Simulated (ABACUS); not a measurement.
Band-structure run of HgSe (part 1 of 2)

System: HgSe (F-43m, 2 atoms in the cell).
Method: Kohn-Sham DFT of a periodic cell, rSCAN, SG15 ONCV 1.2 PBE, no spin polarisation (ABACUS 3.10.1).

The structure derives from an entry of the Crystallography Open Database. It belongs to a series of runs on one base structure; here: bands on the converged density.

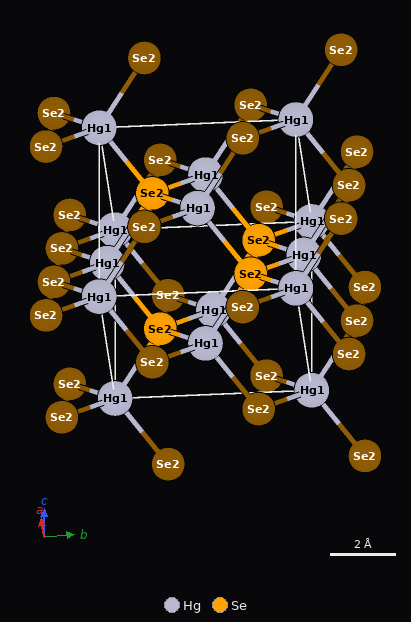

*The input geometry (ball-and-stick view of the cell 4 times as large as that of the calculation, set on its symmetry axes, seen at an oblique angle; neighbours outside the cell are drawn fainter; atoms are numbered from 1 in the order of the input).*

Near neighbours in the crystal (not all of them lie inside the picture): Hg has 4 Se at 2.63 Å; Se has 4 Hg at 2.63 Å.

Summary:

| quantity | value |
| --- | --- |
| outcome | converged |
| space group (tolerance 0.01 Å) | F-43m (216) |
| electrons treated | 26 |
| Fermi energy of the self-consistent step | 7.656 eV |
| hardware | 4 threads of Intel Xeon @ 2.90GHz (Ice Lake), 16 GiB of memory available, shared host |

Spin–orbit coupling is left out, which matters for Hg.

Input:
```
INPUT_PARAMETERS
suffix              HgSe
calculation         nscf
basis_type          pw
pseudo_dir          ./
symmetry            -1
dft_functional      MGGA_X_RSCAN+MGGA_C_RSCAN
ecutwfc             101.0
pseudo_rcut         10
nspin               1
nbands              23
ks_solver           dav
smearing_method     fd
smearing_sigma      0.00367493
scf_thr             1e-08
scf_nmax            100
mixing_type         broyden
mixing_beta         0.7
mixing_tau          1
init_chg            file
pw_diag_thr         1e-07
out_band            1
kpar                4
```

File STRU:
```
ATOMIC_SPECIES
Hg 200.5920 Hg_ONCV_PBE-1.2.upf
Se 78.9710 Se_ONCV_PBE-1.2.upf

LATTICE_CONSTANT
8.1216555201

LATTICE_VECTORS
0.0000000000 0.7071067812 0.7071067812
0.7071067812 0.0000000000 0.7071067812
0.7071067812 0.7071067812 0.0000000000

ATOMIC_POSITIONS
Cartesian

Hg
0.0
1
0.0000000000 0.0000000000 0.0000000000 1 1 1

Se
0.0
1
1.0606601718 1.0606601718 1.0606601718 1 1 1
```

File KPT:
```
K_POINTS
12
Line
0.00000000 0.00000000 0.00000000 10 // G
0.50000000 0.00000000 0.50000000 10 // X
0.50000000 0.25000000 0.75000000 10 // W
0.37500000 0.37500000 0.75000000 10 // K
0.00000000 0.00000000 0.00000000 10 // G
0.50000000 0.50000000 0.50000000 10 // L
0.62500000 0.25000000 0.62500000 10 // U
0.50000000 0.25000000 0.75000000 10 // W
0.50000000 0.50000000 0.50000000 10 // L
0.37500000 0.37500000 0.75000000 1 // K
0.62500000 0.25000000 0.62500000 10 // U
0.50000000 0.00000000 0.50000000 1 // X
```

Command:
```bash
OMP_NUM_THREADS=1 mpirun -np 4 abacus > log
```

What the program printed:
```
ABACUS v3.10.1

               Atomic-orbital Based Ab-initio Computation at UStc

 ------------------------------------------------------------------------------------

 READING GENERAL INFORMATION
                           global_out_dir = OUT.HgSe/
                           global_in_card = INPUT
                               pseudo_dir = ./
                              orbital_dir =
                                    DSIZE = 4
                                    GSIZE = 1

 READING UNITCELL INFORMATION
                                    ntype = 2
                  lattice constant (Bohr) = 8.12166
              lattice constant (Angstrom) = 4.29779

 READING ATOM TYPE 1
                               atom label = Hg
                      L=0, number of zeta = 1
                      L=1, number of zeta = 1
                      L=2, number of zeta = 1
             number of atom for this type = 1

 READING ATOM TYPE 2
                               atom label = Se
                      L=0, number of zeta = 1
                      L=1, number of zeta = 1
                      L=2, number of zeta = 1
             number of atom for this type = 1

                        TOTAL ATOM NUMBER = 2
CARTESIAN COORDINATES ( UNIT =       8.121655520100 Bohr ).
    atom                   x                   y                   z     mag                  vx                  vy                  vz
tauc_Hg1            0.0000000000        0.0000000000        0.0000000000  0.0000        0.0000000000        0.0000000000        0.0000000000
tauc_Se1            1.0606601718        1.0606601718        1.0606601718  0.0000        0.0000000000        0.0000000000        0.0000000000

                          Volume (Bohr^3) = 378.808
                             Volume (A^3) = 56.1334

 Lattice vectors: (Cartesian coordinate: in unit of a_0)
                   +0           +0.707107           +0.707107
            +0.707107                  +0           +0.707107
            +0.707107           +0.707107                  +0
 Reciprocal vectors: (Cartesian coordinate: in unit of 2 pi/a_0)
            -0.707107           +0.707107           +0.707107
            +0.707107           -0.707107           +0.707107
            +0.707107           +0.707107           -0.707107
 The esolver type has been set to : ksdft_pw

                PAO radial cut off (Bohr) = 10

 Read in pseudopotential file is Hg_ONCV_PBE-1.2.upf
                     pseudopotential type = NC
          exchange-correlation functional = PBE
                 nonlocal core correction = 0
                        valence electrons = 20
                                     lmax = 3
                           number of zeta = 0
                     number of projectors = 8
                           L of projector = 0
                           L of projector = 0
                           L of projector = 1
                           L of projector = 1
                           L of projector = 2
                           L of projector = 2
                           L of projector = 3
                           L of projector = 3
 XC functional updated to : MGGA_X_RSCAN+MGGA_C_RSCAN
          exchange-correlation functional = MGGA_X_RSCAN+MGGA_C_RSCAN
                PAO radial cut off (Bohr) = 10

 Read in pseudopotential file is Se_ONCV_PBE-1.2.upf
                     pseudopotential type = NC
          exchange-correlation functional = PBE
                 nonlocal core correction = 0
                        valence electrons = 6
                                     lmax = 2
                           number of zeta = 0
                     number of projectors = 6
                           L of projector = 0
                           L of projector = 0
                           L of projector = 1
                           L of projector = 1
                           L of projector = 2
                           L of projector = 2
 XC functional updated to : MGGA_X_RSCAN+MGGA_C_RSCAN
          exchange-correlation functional = MGGA_X_RSCAN+MGGA_C_RSCAN
     initial pseudo atomic orbital number = 0

 SETUP THE ELECTRONS NUMBER
            electron number of element Hg = 20
      total electron number of element Hg = 20
            electron number of element Se = 6
      total electron number of element Se = 6
            AUTOSET number of electrons:  = 26
                           occupied bands = 13
                                   NBANDS = 23
                                   NLOCAL = 18

%%%%%%%%%%%%%%%%%%%%%%%%%%%%%%%%%%%%%%%%%%%%%%%%%%%%%%%%%%%%%%%%%%%%%%%%%%%%%%%%%%%%%%%%%%%%%%%%%%%%%%%%%%
 Warning: the number of valence electrons in pseudopotential > 12 for Hg: [Xe] 4f14 5d10 6s2
 Pseudopotentials with additional electrons can yield (more) accurate outcomes, but may be less efficient.
 If you're confident that your chosen pseudopotential is appropriate, you can safely ignore this warning.
%%%%%%%%%%%%%%%%%%%%%%%%%%%%%%%%%%%%%%%%%%%%%%%%%%%%%%%%%%%%%%%%%%%%%%%%%%%%%%%%%%%%%%%%%%%%%%%%%%%%%%%%%%

 SETUP THE PLANE WAVE BASIS
 energy cutoff for charge/potential (unit:Ry) = 404
            fft grid for charge/potential = [ 54, 54, 54 ]
                        fft grid division = [ 1, 1, 1 ]
        big fft grid for charge/potential = [ 54, 54, 54 ]
                                     nbxx = 157464
                                     nrxx = 157464

 SETUP PLANE WAVES FOR CHARGE/POTENTIAL
                    number of plane waves = 51733
                         number of sticks = 1813

 PARALLEL PW FOR CHARGE/POTENTIAL
     PROC   COLUMNS(POT)             PW
        1           1813          51733
 --------------- sum -------------------
        1           1813          51733
                            number of |g| = 453
                                  max |g| = 674
                                  min |g| = 0

----------- Double Check Mixing Parameters Begin ------------
mixing_type: broyden
mixing_beta: 0.7
mixing_gg0: 1
mixing_gg0_min: 0.1
mixing_ndim: 8
----------- Double Check Mixing Parameters End ------------

 SETUP K-POINTS
                                    nspin = 1
                                   nkstot = 102
K-POINTS DIRECT COORDINATES
 KPOINTS    DIRECT_X    DIRECT_Y    DIRECT_Z  WEIGHT
       1  0.00000000  0.00000000  0.00000000  1.0000
       2  0.05000000  0.00000000  0.05000000  1.0000
       3  0.10000000  0.00000000  0.10000000  1.0000
       4  0.15000000  0.00000000  0.15000000  1.0000
       5  0.20000000  0.00000000  0.20000000  1.0000
       6  0.25000000  0.00000000  0.25000000  1.0000
       7  0.30000000  0.00000000  0.30000000  1.0000
       8  0.35000000  0.00000000  0.35000000  1.0000
       9  0.40000000  0.00000000  0.40000000  1.0000
      10  0.45000000  0.00000000  0.45000000  1.0000
      11  0.50000000  0.00000000  0.50000000  1.0000
      12  0.50000000  0.02500000  0.52500000  1.0000
      13  0.50000000  0.05000000  0.55000000  1.0000
      14  0.50000000  0.07500000  0.57500000  1.0000
      15  0.50000000  0.10000000  0.60000000  1.0000
      16  0.50000000  0.12500000  0.62500000  1.0000
      17  0.50000000  0.15000000  0.65000000  1.0000
      18  0.50000000  0.17500000  0.67500000  1.0000
      19  0.50000000  0.20000000  0.70000000  1.0000
      20  0.50000000  0.22500000  0.72500000  1.0000
      21  0.50000000  0.25000000  0.75000000  1.0000
      22  0.48750000  0.26250000  0.75000000  1.0000
      23  0.47500000  0.27500000  0.75000000  1.0000
      24  0.46250000  0.28750000  0.75000000  1.0000
      25  0.45000000  0.30000000  0.75000000  1.0000
      26  0.43750000  0.31250000  0.75000000  1.0000
      27  0.42500000  0.32500000  0.75000000  1.0000
      28  0.41250000  0.33750000  0.75000000  1.0000
      29  0.40000000  0.35000000  0.75000000  1.0000
      30  0.38750000  0.36250000  0.75000000  1.0000
[... 72 further k points ...]

           k-point number in this process = 26
       minimum distributed K point number = 25

[... K-POINTS CARTESIAN COORDINATES: 26 rows ...]

[... K-POINTS DIRECT COORDINATES: 26 rows ...]

 SETUP PLANE WAVES FOR WAVE FUNCTIONS
     energy cutoff for wavefunc (unit:Ry) = 101
              fft grid for wave functions = [ 54, 54, 54 ]
                    number of plane waves = 7799
                         number of sticks = 511

 PARALLEL PW FOR WAVE FUNCTIONS
     PROC   COLUMNS(POT)             PW
        1            511           7799
 --------------- sum -------------------
        1            511           7799

 SETUP NONLOCAL PSEUDOPOTENTIALS IN PLANE WAVE BASIS
 Hg non-local projectors:
 projector 1 L=0
 projector 2 L=0
 projector 3 L=1
 projector 4 L=1
 projector 5 L=2
 projector 6 L=2
 projector 7 L=3
 projector 8 L=3
 Se non-local projectors:
 projector 1 L=0
 projector 2 L=0
 projector 3 L=1
 projector 4 L=1
 projector 5 L=2
 projector 6 L=2
      TOTAL NUMBER OF NONLOCAL PROJECTORS = 50

 Init Non-Local PseudoPotential table :
 Init Non-Local-Pseudopotential done.

                                     npwx = 6588

 -------------------------------------------
 NONSELF-CONSISTENT
```
